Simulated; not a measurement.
# Run report: Rb8Pt4H23, single-point calculation (part 2 of 2)

Continued. System: Rb8Pt4H23 (defect cell, 35 atoms in the cell). Method: DFT PBE, scalar-relativistic, plane waves, PAW, spin-polarised; cutoff 420 eV, 2×2×2 k-mesh, Gaussian smearing of 0.05 eV, collinear spins. The structure derives from a Materials Project entry.

Output, continued:
```
  k-point 0 ↑: bands = ["-94.8916", "-94.8756", "-94.8755", "-94.5519", "-49.0702", "-49.0680", "-49.0679", "-49.0531", "-49.0530", "-49.0522", "-49.0521", "-49.0521", "-49.0520", "-48.7714", "-48.7708", "-48.7335", "-22.8490", "-22.8353", "-22.8350", "-22.8221", "-22.7993", "-22.7859", "-22.7858", "-22.7731", "-7.2318", "-7.2248", "-7.2184", "-7.1121", "-7.1121", "-7.1030", "-7.0946", "-7.0945", "-7.0921", "-7.0386", "-7.0370", "-7.0369", "-6.8635", "-6.8634", "-6.8485", "-6.8391", "-6.8279", "-6.8142", "-6.8141", "-6.8088", "-6.8087", "-6.7839", "-6.7821", "-6.7775", "-2.9804", "-2.5097", "-2.5049", "-2.3275", "-2.1478", "-2.1444", "-2.1380", "-2.1170", "-2.1137", "-2.0990", "-1.9355", "-1.4614", "0.9468", "0.9469", "0.9492", "0.9914", "0.9920", "1.0160", "1.0160", "1.0252", "1.0318", "1.0386", "1.0387", "1.1004", "1.1985", "1.1992", "1.2061", "1.4022", "1.4028", "1.4446", "1.6437", "1.6439", "1.6523", "1.7287", "1.7305", "3.9139", "5.7125", "5.7393", "5.8790", "6.6755", "7.3438", "7.4640", "8.0784", "8.0785", "8.1030", "8.5347", "8.5591", "8.7496", "8.7629"]
  k-point 1 ↑: bands = ["-94.8916", "-94.8756", "-94.8755", "-94.5519", "-49.0702", "-49.0680", "-49.0679", "-49.0531", "-49.0530", "-49.0522", "-49.0521", "-49.0521", "-49.0520", "-48.7714", "-48.7708", "-48.7335", "-22.8480", "-22.8344", "-22.8341", "-22.8213", "-22.8003", "-22.7868", "-22.7867", "-22.7739", "-7.2040", "-7.1979", "-7.1311", "-7.1208", "-7.0999", "-7.0998", "-7.0598", "-7.0496", "-7.0496", "-7.0182", "-6.9791", "-6.9788", "-6.9369", "-6.9368", "-6.9346", "-6.8932", "-6.8606", "-6.8606", "-6.8452", "-6.8232", "-6.8117", "-6.8116", "-6.7855", "-6.7822", "-2.7564", "-2.6797", "-2.4909", "-2.3388", "-2.1455", "-2.1450", "-2.1437", "-2.1417", "-2.1143", "-2.1043", "-1.9418", "-1.4590", "0.9389", "0.9391", "0.9588", "0.9588", "0.9954", "0.9983", "1.0257", "1.0324", "1.0325", "1.1416", "1.1425", "1.1535", "1.2017", "1.3407", "1.3576", "1.3578", "1.4060", "1.4065", "1.5064", "1.5069", "1.6137", "1.6158", "1.6282", "3.8223", "6.0533", "6.0653", "6.5128", "6.6971", "7.5761", "7.6296", "7.6869", "7.7746", "7.9378", "8.3924", "8.5912", "8.5913", "8.6069"]
  k-point 2 ↑: bands = ["-94.8916", "-94.8756", "-94.8755", "-94.5519", "-49.0702", "-49.0680", "-49.0679", "-49.0531", "-49.0530", "-49.0522", "-49.0521", "-49.0521", "-49.0520", "-48.7714", "-48.7708", "-48.7335", "-22.8435", "-22.8406", "-22.8301", "-22.8272", "-22.7930", "-22.7922", "-22.7799", "-22.7791", "-7.2006", "-7.1911", "-7.1344", "-7.1314", "-7.0690", "-7.0680", "-7.0678", "-7.0659", "-7.0566", "-7.0446", "-6.9823", "-6.9753", "-6.9604", "-6.9591", "-6.9127", "-6.9108", "-6.8516", "-6.8486", "-6.8275", "-6.8259", "-6.8012", "-6.8001", "-6.7930", "-6.7924", "-2.7638", "-2.6817", "-2.4956", "-2.3241", "-2.1560", "-2.1515", "-2.1294", "-2.1213", "-2.1206", "-2.1124", "-1.9379", "-1.4665", "0.9334", "0.9527", "0.9712", "0.9729", "0.9868", "1.0104", "1.0196", "1.0257", "1.0257", "1.0875", "1.1429", "1.1652", "1.1694", "1.2560", "1.3768", "1.3797", "1.4013", "1.4304", "1.5008", "1.5068", "1.6109", "1.6194", "1.7065", "3.8814", "6.0442", "6.1855", "6.5108", "6.5864", "7.5646", "7.6118", "7.6490", "7.8712", "7.9106", "8.0005", "8.5962", "8.6178", "8.6224"]
  k-point 7 ↓: bands = ["-94.8911", "-94.8749", "-94.8749", "-94.4272", "-49.0695", "-49.0676", "-49.0675", "-49.0520", "-49.0519", "-49.0518", "-49.0518", "-49.0515", "-49.0514", "-48.6766", "-48.6760", "-48.4739", "-22.8307", "-22.8285", "-22.8276", "-22.8258", "-22.7845", "-22.7836", "-22.7834", "-22.7826", "-7.0538", "-7.0382", "-7.0381", "-7.0200", "-6.9853", "-6.9848", "-6.9848", "-6.9794", "-6.9761", "-6.9756", "-6.9734", "-6.9646", "-6.9482", "-6.9480", "-6.9457", "-6.9441", "-6.9342", "-6.9333", "-6.9329", "-6.9320", "-6.9309", "-6.9282", "-6.9272", "-6.9269", "-2.6148", "-2.6020", "-2.6018", "-2.2800", "-2.1436", "-2.1408", "-2.1236", "-2.1235", "-2.1215", "-2.1215", "-1.8851", "-0.8643", "0.9629", "0.9772", "0.9773", "0.9866", "1.0055", "1.0237", "1.0241", "1.0244", "1.0319", "1.0325", "1.0327", "1.0328", "1.1715", "1.2770", "1.3832", "1.3840", "1.5946", "1.6025", "1.6028", "1.6069", "1.6079", "1.7173", "1.7197", "4.8545", "7.1453", "7.1455", "7.1512", "7.1574", "7.1620", "7.1629", "7.2372", "8.1132", "8.2801", "8.2858", "8.2860", "8.3161", "8.3528"]
--- Löwdin populations: 35 sites ---
  site symbol       q [e]    m [muB]
     0     Rb      8.2772     0.0327
     1     Rb      8.2771     0.0324
     2     Rb      8.2634     0.0107
     3     Rb      8.2636     0.0110
     4     Rb      8.2635     0.0109
     5     Rb      8.2635     0.0108
     6     Rb      8.2771     0.0323
     7     Rb      8.2773     0.0330
     8      H      1.3024     0.0030
     9      H      1.3001     0.0014
    10      H      1.3000     0.0014
    11      H      1.3003     0.0028
    12      H      1.3011     0.0005
    13      H      1.3007     0.0001
    14      H      1.3152     0.0033
    15      H      1.3006     0.0028
    16      H      1.3009     0.0005
    17      H      1.3155     0.0032
    18      H      1.3006     0.0001
    19      H      1.2539     0.3669
    20      H      1.2975     0.0022
    21      H      1.3023     0.0023
    22      H      1.3024     0.0023
    23      H      1.3005     0.0028
    24      H      1.3008     0.0005
    25      H      1.3007     0.0001
    26      H      1.3157     0.0031
    27      H      1.3002     0.0028
    28      H      1.3010     0.0005
    29      H      1.3153     0.0032
    30      H      1.3008     0.0001
    31     Pt     17.4976     0.0006
    32     Pt     17.6380     0.3180
    33     Pt     17.4987     0.0022
    34     Pt     17.4987     0.0022
  spilling = 0.004646 (of n_electrons = 167.000000)
--- Band densities, each state counted as filled ---
  window                                       electrons  max residual (eV)  cut levels
  e_range: [-0.99, -0.38]            1.000000 + 0.000000             4.7e-6           0
  e_range: [0.38, 0.99]              0.000000 + 1.000000             1.5e-4           0
  e_range: [-0.51, -0.36]            1.000000 + 0.000000             4.7e-6           0
  e_range: [0.36, 0.58]              0.000000 + 1.000000             1.5e-4           0
  e_range: [-3.4, -2.53]           23.000000 + 23.000000             4.3e-6           0
```

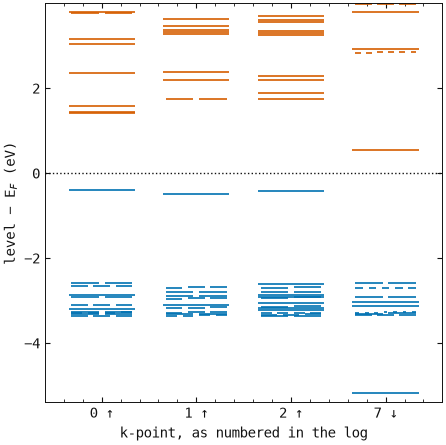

Fig. 1: Kohn–Sham levels near the Fermi level (dotted) at the few k-points that the log prints; levels within 0.02 eV of each other stand side by side. Among these points the highest filled and lowest empty levels are 0.94 eV apart; the gap on the full mesh, 0.78 eV, has an edge at a point that isn't printed.

The run was set up as follows.

Input:
```yaml
crystal:
  lattice:
    - [8.521592, 0.0, 0.0]
    - [0.0, 8.521592, 0.0]
    - [0.0, 0.0, 8.521592]
  atoms:
    - { symbol: Rb, position: [0.7510481234, 0.7515799803, 0.7502804446], spin: 0.01 }
    - { symbol: Rb, position: [0.2488592873, 0.2495058992, 0.7501835828], spin: 0.01 }
    - { symbol: Rb, position: [0.2502608282, 0.7500180822, 0.2490316111] }
    - { symbol: Rb, position: [0.749677657, 0.2506427917, 0.2486479786] }
    - { symbol: Rb, position: [0.2502751484, 0.2507304958, 0.2489825646] }
    - { symbol: Rb, position: [0.7497391863, 0.7500499551, 0.2490018743] }
    - { symbol: Rb, position: [0.750782069, 0.249411053, 0.7502605006], spin: 0.01 }
    - { symbol: Rb, position: [0.2490445661, 0.7514417204, 0.7502799552], spin: 0.01 }
    - { symbol: H, position: [3.22143e-05, 0.0004548957, 0.805778014] }
    - { symbol: H, position: [-0.0001658463, 0.5002995611, 0.3068335504] }
    - { symbol: H, position: [0.5000075252, 0.000449727, 0.3067296242] }
    - { symbol: H, position: [0.5000200576, 0.1943881574, 0.5004128264] }
    - { symbol: H, position: [-0.0001568593, 0.6941928902, 0.5004436587] }
    - { symbol: H, position: [6.55649e-05, 0.1942780594, -8.00918e-05] }
    - { symbol: H, position: [0.5003443824, 0.6948670776, -0.0024609172] }
    - { symbol: H, position: [0.1937673972, 0.5002926886, 0.5005739896] }
    - { symbol: H, position: [0.6938512699, 0.0004839637, 0.5003153171] }
    - { symbol: H, position: [0.6944244547, 0.5002955333, -0.0037956273] }
    - { symbol: H, position: [0.1938619209, 0.0004446279, -6.06902e-05] }
    - { symbol: H, position: [0.500413057, 0.499657285, 0.1962876925], spin: 0.11 }
    - { symbol: H, position: [5.8838e-05, 0.0004547708, 0.1934714433] }
    - { symbol: H, position: [-0.0002014439, 0.5002930142, 0.6945459694] }
    - { symbol: H, position: [0.4999803965, 0.0004472598, 0.694438775] }
    - { symbol: H, position: [0.5000107978, 0.8065083903, 0.5004850785] }
    - { symbol: H, position: [-0.0002273911, 0.3064555906, 0.5004015665] }
    - { symbol: H, position: [4.28836e-05, 0.8066287919, -4.61684e-05] }
    - { symbol: H, position: [0.4994523352, 0.3060510318, -0.004350131] }
    - { symbol: H, position: [0.8058862756, 0.5002927264, 0.5005520564] }
    - { symbol: H, position: [0.3061172398, 0.0004491566, 0.5003258221] }
    - { symbol: H, position: [0.30560359, 0.5009145389, -0.0029306433] }
    - { symbol: H, position: [0.806211914, 0.0004186168, -4.23043e-05] }
    - { symbol: Pt, position: [4.27451e-05, 0.0004484784, -0.0002399586] }
    - { symbol: Pt, position: [0.5000047238, 0.5004676916, 0.0027903224], spin: 0.12 }
    - { symbol: Pt, position: [0.4999929251, 0.0004516418, 0.5005550998] }
    - { symbol: Pt, position: [-0.0001790945, 0.5003108558, 0.5006628222] }
magnetization:
  spin_polarized: true
basis:
  ecutwfc: 420
  fft_grid_basis: typed
kpoints:
  mp_grid: { grid: [2, 2, 2] }
hamiltonian:
  xc: pbe
scf:
  occupations: { method: gaussian, width: 0.05 }
  n_extra_bands: 13
output:
  forces: true
  stress: false
  eigenvalues: true
  bader: false
  write_density: false
  volumetric_format: npy
  populations: true
  band_densities:
    - { e_range: [-0.99, -0.38] }
    - { e_range: [0.38, 0.99] }
    - { e_range: [-0.51, -0.36] }
    - { e_range: [0.36, 0.58] }
    - { e_range: [-3.4, -2.53] }
  dos:
    e_range: [-30, 8]
    de: 0.02
    method: { smearing: { sigma: 0.03, scheme: gaussian } }
    projected: { site_lists: { H: [H], Pt: [Pt], Rb: [Rb] } }
checkpoint:
  read: start.run
  write: ck
  compress: false
  write_wavefunctions: false
  write_every: 100000
```

Run as:
```bash
dft run input.yaml --threads 4 --pin off --max-ram 10240MiB --backend cpu --events-out ev --progress --plain --runs-dir out
```

Key numbers:

- outcome: converged
- electrons treated: 167
- free energy: −76608.8378 eV
- Fermi energy: 4.306 eV
- gap on the k-point mesh: 0.78 eV
- net moment of the cell: 1.00 μB
- integrated absolute moment: 1.06 μB
- largest force (length of the vector): 0.011 eV/Å
- hardware: 4 threads of Arm Neoverse V1, 24 GiB of memory available, shared host
- wall time: 22 s (CPU time 86 s)
- peak memory: 1.9 GiB

Notes:

Notes on the run: no lower state was ruled out. Spin–orbit coupling is left out, which matters for Pt.
